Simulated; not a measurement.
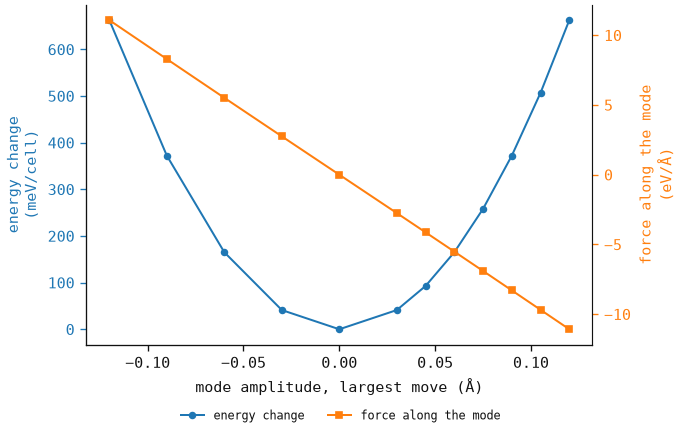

Plotted: energy change and force along the mode against mode amplitude for C, space group P6/mmm (No. 191).

The given structure:
```yaml
crystal:
  lattice:
    - [4.83717, 0.00000, 0.00000]
    - [-2.41859, 4.18911, 0.00000]
    - [0.00000, 0.00000, 4.17248]
  atoms:
    - { symbol: C, position: [0.66667, 0.33333, 0.18393] }
    - { symbol: C, position: [0.33333, 0.66667, 0.18393] }
    - { symbol: C, position: [0.66667, 0.33333, 0.81607] }
    - { symbol: C, position: [0.33333, 0.66667, 0.81607] }
    - { symbol: C, position: [0.50000, 0.50000, 0.34046] }
    - { symbol: C, position: [0.00000, 0.50000, 0.34046] }
    - { symbol: C, position: [0.50000, 0.00000, 0.34046] }
    - { symbol: C, position: [0.50000, 0.50000, 0.65954] }
    - { symbol: C, position: [0.50000, 0.00000, 0.65954] }
    - { symbol: C, position: [0.00000, 0.50000, 0.65954] }
```

Displacement pattern for amplitude 1 (x, y, z for each atom, in the order of the cell):
```
atom      x      y     z
  C1   0.41   0.17  0.00
  C2   0.41   0.17  0.00
  C3   0.41   0.17  0.00
  C4   0.41   0.17  0.00
  C5  -0.18  -0.88  0.00
  C6   0.35   0.35  0.00
  C7  -0.98   0.19  0.00
  C8  -0.18  -0.88  0.00
  C9  -0.98   0.19  0.00
 C10   0.35   0.35  0.00
```

Computed with an electronic-structure code: a normal mode of the cell frozen into a crystal at growing amplitude, by plane-wave density functional theory with PAW datasets, free energies less that of the undisturbed cell; scalar-relativistic. Level: PBE, no spin polarisation.

- wave cutoff: 420 eV
- k mesh: 12×12×10
- occupations: Gaussian
- smearing width: 0.15 eV
- k shift: (0, 0, 0) (mesh steps)
- start: relaxed

The points at mode amplitude −0.09, −0.03, 0.06 and 0.12 follow from computed ones by symmetry.

Is the given structure stable along this path?

Yes: the energy rises on both sides of the starting structure, which is therefore a minimum along this path.

Read off the course of the force along the mode.

It falls from 11.1 eV/Å at mode amplitude −0.120 Å to −11.1 eV/Å at 0.120 Å, and changes sign near 0.000 Å.

The computed values:

```
mode amplitude, largest move (Å)  energy change (meV/cell)  force along the mode (eV/Å)
                          -0.120                     662.7                         11.1
                          -0.090                     372.2                          8.3
                          -0.060                     165.1                          5.5
                          -0.030                      41.2                          2.8
                           0.000                       0.0                          0.0
                           0.030                      41.2                         -2.8
                           0.045                      92.8                         -4.1
                           0.060                     165.1                         -5.5
                           0.075                     258.2                         -6.9
                           0.090                     372.2                         -8.3
                           0.105                     507.0                         -9.7
                           0.120                     662.7                        -11.1
```

Cost: 8 of the runs behind this (PBE single point; inputs of 10 atoms) took 8.9 to 76 s of wall time each (median 55 s), on 2 threads of Intel Xeon Platinum 8259CL (Skylake/Cascade Lake). Launch command: `dft run input.yaml --threads 2 --pin off --max-ram 5120MiB --backend cpu --events-out ev --progress --plain --runs-dir out`. The hosts were shared, so the times are rough. The program was a development build.
